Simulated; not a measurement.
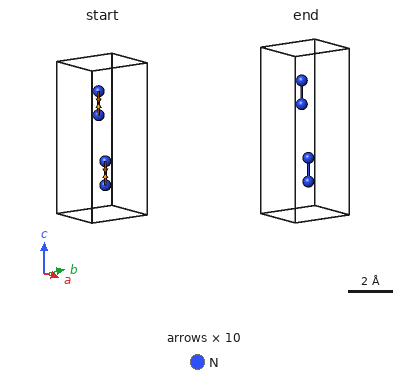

The structure of a crystal of N (built on the database_194 type) (coarse preliminary run) before (left) and after (right) a relaxation, at one scale. The orange arrows give the displacements (the part carried along by the change of the cell is left out), magnified 10 times.

Style: ball-and-stick. Shown: the cell of the calculation, slightly off an axis.

Case: structure listed in a database for this formula (P6_3/mmc, No. 194).

Level of theory: DFT r2SCAN, scalar-relativistic, plane waves, PAW.

Input
```yaml
crystal:
  lattice:
    - [4.1672328106, 0.0, 0.0]
    - [-2.0836164053, 3.6089294775, 0.0]
    - [0.0, 0.0, 7.00600351]
  atoms:
    - { symbol: "N", position: [0.33333333, 0.66666667, 0.32893004] }
    - { symbol: "N", position: [0.33333333, 0.66666667, 0.17106996] }
    - { symbol: "N", position: [0.66666667, 0.33333333, 0.82893004] }
    - { symbol: "N", position: [0.66666667, 0.33333333, 0.67106996] }
basis:
  ecutwfc: 500
kpoints:
  mp_grid: { grid: [6, 6, 4] }
hamiltonian:
  xc: r2scan
scf:
  occupations: { method: gaussian, width: 0.1 }
  lower_state_search: "off"
output:
  forces: true
  stress: true
  eigenvalues: true
relax:
  adjacent_minimum: "off"
  f_tol: 0.04
  max_steps: 70
  cell: { stress_tol: 0.4 }
```

Q: What changed between the two?

A: The largest moves relative to the cell, 0.058 Å, are those of N1, N2, N3 and N4. N4 goes along +c. The drawn cell changes as follows: a = b 4.167 → 4.083 Å (−2.0 %), c 7.006 → 7.666 Å (+9.4 %); the volume changes by +5.0 %. Near-neighbour distances that change, for instance: N1–N2 1.106 → 1.093 Å. The space group stays P6_3/mmc (No. 194). After 8 accepted moves (13 points after the start) the energy has fallen by 7.9 meV per atom. Largest force component: 1.8 eV/Å at the start, 0.017 eV/Å at the end. Pressure: −1.93 GPa at the start and 0.00 GPa at the end. The line search rejected the trial steps at points 5, 10, 11 of the run, counted from 0. At 2 points the geometry stayed and the basis and grid were re-selected for the new cell (energy shift of 0.8 meV per atom at most each time). The run took of the order of 26 core-seconds on a shared host.
